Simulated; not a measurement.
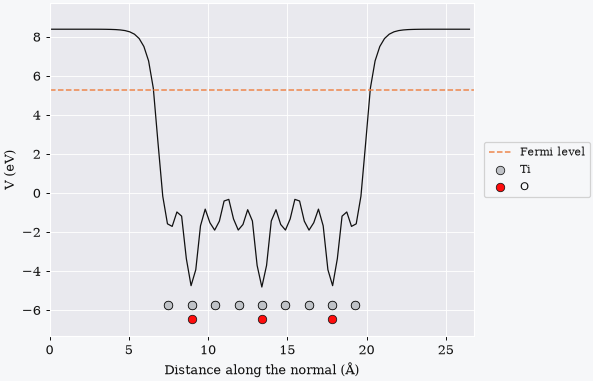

What does the plot show?

Plane-averaged electrostatic potential energy of an electron across the slab; circles at the bottom mark the heights of the atoms. System: a (100) slab cut from Ti6O (P-31m), unrelaxed, ended by Ti planes, 21 atoms in the cell. Computed with an electronic-structure code: DFT PBE, scalar-relativistic, plane waves, PAW, no spin polarisation, 7×7×1 k mesh.

The work function is 3.12 eV, the same on both faces. The two vacuum levels agree, so the slab has no net dipole along its normal. The outermost atoms are 11.8 Å apart, which leaves 15.0 Å of vacuum in a cell 26.8 Å high.

The atoms aren't at rest in this cell (largest force 1.1 eV/Å), so the relaxed material can differ.

Cost: the PBE single point behind this (21 atoms in its input) took 53 s on 4 threads of Intel Xeon 6975P-C (Granite Rapids), with a peak memory of 2.9 GiB. The host was shared with other jobs. The program was a development build.
